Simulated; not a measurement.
# A series of single points on ZnO

System: ZnO (Cc, 4 atoms in the cell).
Method: DFT PBE, scalar-relativistic, plane waves, PAW, no spin polarisation.

The 8 runs differ only in the geometry, by a strain of the cell at fixed fractional positions. Against run 5, the strain is εxx = −0.01 η, εxz = η and εzz = −0.01 η. The structure derives from an entry of the Crystallography Open Database.

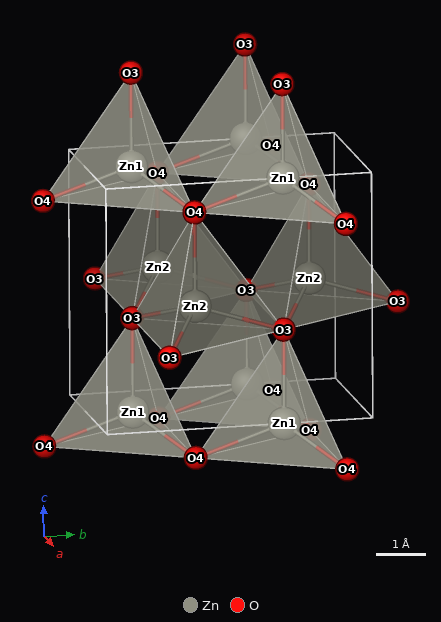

Figure 1. The structure of run 5 (polyhedral view of the cell 2 times as large as that of the calculation, set on its symmetry axes, seen slightly off an axis; polyhedra are completed across the faces of the cell; atoms are numbered from 1 in the order of the input).

**Input of run 5**
```yaml
crystal:
  lattice:
    - [3.2493987239, 0.0, 0.0365557356]
    - [-1.6246993619, 2.8140618419, -0.0182778678]
    - [0.05854275, 0.0, 5.2038]
  atoms:
    - { symbol: Zn, position: [0.3333333333, 0.6666666667, 0.0] }
    - { symbol: Zn, position: [0.6666666667, 0.3333333333, 0.5] }
    - { symbol: O, position: [0.3333333333, 0.6666666667, 0.3821] }
    - { symbol: O, position: [0.6666666667, 0.3333333333, 0.8821] }
basis:
  ecutwfc: 420
kpoints:
  mp_grid: { grid: [12, 12, 6] }
hamiltonian:
  xc: pbe
scf:
  occupations: { method: gaussian, width: 0.05 }
output:
  forces: true
  stress: true
  eigenvalues: true
```

Command:
```bash
dft run input.yaml --threads 1 --pin off --max-ram 2560MiB --backend cpu --events-out ev --progress --plain --runs-dir out
```

Lattice vectors (Å) and fractional positions of run 5:
```
   3.249399    0.000000    0.036556
  -1.624699    2.814062   -0.018278
   0.058543    0.000000    5.203800
Zn  0.333333  0.666667  0.000000
Zn  0.666667  0.333333  0.500000
O   0.333333  0.666667  0.382100
O   0.666667  0.333333  0.882100
```

Run 2 differs from it as follows:
```diff
-    - [3.2493987239, 0.0, 0.0365557356]
-    - [-1.6246993619, 2.8140618419, -0.0182778678]
-    - [0.05854275, 0.0, 5.2038]
+    - [3.2493987239, 0.0, -0.0487409809]
+    - [-1.6246993619, 2.8140618419, 0.0243704904]
+    - [-0.078057, 0.0, 5.2038]
```

**Results, with one run withheld**

| run | strain parameter η (%) | free energy per atom, from the lowest run given (meV) | pressure (GPa) | gap on the mesh (eV) |
| --- | --- | --- | --- | --- |
| 1 | −4.1255 | 7.27 | 5.10 | 0.75 |
| 2 | −2.6253 | ? | ? | ? |
| 3 | −0.7501 | 0.00 | 4.95 | 0.80 |
| 4 | −0.3750 | 0.35 | 4.95 | 0.80 |
| 5 | 0.0000 | 0.92 | 4.97 | 0.79 |
| 6 | 0.7501 | 2.78 | 5.00 | 0.78 |
| 7 | 1.1251 | 4.03 | 5.03 | 0.77 |
| 8 | 1.5002 | 5.53 | 5.06 | 0.76 |

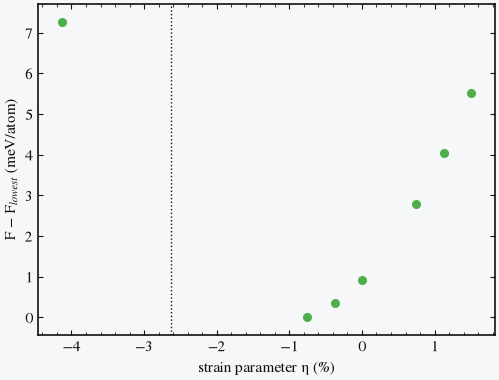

Figure 2. Free energy per atom of the runs given; the dotted line marks run 2.

Estimate the energy of run 2 from the others.

A cubic polynomial in the coordinate, fitted to the 7 runs given, misses them by at most 0.01 meV per atom. With x = η + 0.2679, it reads F = 0.48991 + 1.4118 x + 0.81597 x² − 0.0014624 x³ (meV per atom). At run 2 it gives 1.72 meV per atom, and the run itself gives 1.73. The fit has its minimum at η = −1.1310 %. The gap on the mesh lies between 0.75 eV (run 1) and 0.80 eV (run 3); run 2 has 0.79 eV. These are gaps of this functional on this mesh, which can miss the band edges; they aren't the measured gap.

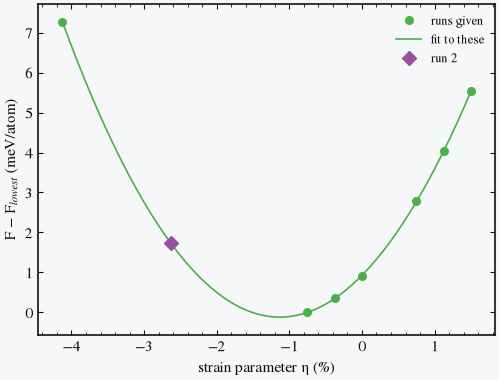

Figure 3. The fit and the withheld run.

**Output, shortened to warnings, some set-up lines, iterations and results (run 2)**
```
Basis set: ecut = 420 eV, 949 PW (Γ), exchange–correlation on 48×48×72 points (8 copies of the dense FFT grid, shifted against one another)
Symmetry: 2 space group operations
k-points: 242 of 864 (time reversal used)
Initial density: superposition of atomic densities (neutral atoms: chi_scale 0, normalization atom), corrected by the library's trained network
[...]
SCF iter   1: F=—  HF=-7773.657798 eV  |F-HF|=—  |Δ(HF+E_count)|=         —  Δρ=6.86e-4  dr2=6.82e-5  ethr=1.77e-3  ⟨swp⟩=6.1  Hψ=23780  notcnv=0
SCF iter   2: F=—  HF=-7773.659043 eV  |F-HF|=—  |Δ(HF+E_count)|=   1.25e-3  Δρ=4.18e-4  dr2=2.82e-5  ethr=1.89e-7  ⟨swp⟩=2.9  Hψ=13777  notcnv=0
SCF iter   3: F=—  HF=-7773.659118 eV  |F-HF|=—  |Δ(HF+E_count)|=   7.44e-5  Δρ=2.45e-4  dr2=1.29e-5  ethr=7.83e-8  ⟨swp⟩=2.0  Hψ=9196  notcnv=0
SCF iter   4: F=—  HF=-7773.659155 eV  |F-HF|=—  |Δ(HF+E_count)|=   3.71e-5  Δρ=1.05e-4  dr2=2.26e-6  ethr=3.57e-8  ⟨swp⟩=2.0  Hψ=8820  notcnv=0
SCF iter   5: F=—  HF=-7773.659163 eV  |F-HF|=—  |Δ(HF+E_count)|=   8.62e-6  Δρ=2.92e-5  dr2=2.29e-7  ethr=6.28e-9  ⟨swp⟩=2.0  Hψ=9253  notcnv=0
SCF iter   6: F=—  HF=-7773.659164 eV  |F-HF|=—  |Δ(HF+E_count)|=   7.15e-7  Δρ=1.64e-5  dr2=1.01e-7  ethr=2.78e-10  ⟨swp⟩=5.3  Hψ=24031  notcnv=0
SCF iter   7: F=-7773.659164 eV  HF=-7773.659164 eV  |F-HF|=1.65e-9  |Δ(HF+E_count)|=   6.29e-8  Δρ=5.04e-6  dr2=9.28e-9  ethr=2.78e-10  ⟨swp⟩=5.0  Hψ=22393  notcnv=0
SCF 1 converged in 7 iterations: F = -7773.659164 eV  dr2 = 9.28e-9
SCF converged after 7 iterations
Free energy (F): -7773.659164 eV
Harris-Foulkes:  -7773.659164 eV  (|F-HF|=1.65e-9)
Internal energy: -7773.659164 eV  (E = F + TS)
E sigma→0 (E₀):  -7773.659164 eV
Fermi energy:    7.642416 eV
--- Per-component energies (eV) ---
  E_band       = 65.833778
  E_kinetic    = 611.993242
  E_local      = -4002.418258  (includes V_loc(G=0)·N_el)
  E_nonlocal   = 1335.420143
  E_hartree    = 1645.131600
  E_xc         = -420.058636
  E_vxc        = -290.000037  (∫ρ·V_xc dr)
  E_paw        = -3980.521853  (= ΣΔE_a)
  E_vpaw       = -879.428945  (= ΣTr[D̂ρ^β])
  E_aug_tail   = 0.004209  (compensation charges beyond the density's cutoff)
  E_ewald      = -2963.209611
  E_smearing   = -0.000000  (= −TS)
  E_closure    = -0.000000  (closes the sum)
  Σ components = -7773.659164   (vs F -7773.659164, Δ=0.00e0)
--- Forces (eV/Å), atoms counted from 1 ---
  atom   1  Zn     0.13442790     0.00779163     0.03208165
  atom   2  Zn     0.13442790    -0.00779163     0.03208165
  atom   3  O     -0.13442613     0.00889661    -0.03208750
  atom   4  O     -0.13442613    -0.00889661    -0.03208750
  max |Σ_I F_I| component: 1.17e-5 eV/Å
--- Stress (GPa, compression-positive) ---
        4.894780       0.000000       1.584446
        0.000000       4.864981      -0.000000
        1.584445      -0.000000       5.191550
  P = ⅓ Tr σ = 4.9838 GPa (49.838 kbar)
```

Time and hardware: 8 timed runs behind this (PBE single point; inputs of 4 atoms) took 21 to 33 s of wall time each (median 27 s), on one thread of AMD EPYC 7R43 (Zen 3). The hosts were shared, and the program was a development build.
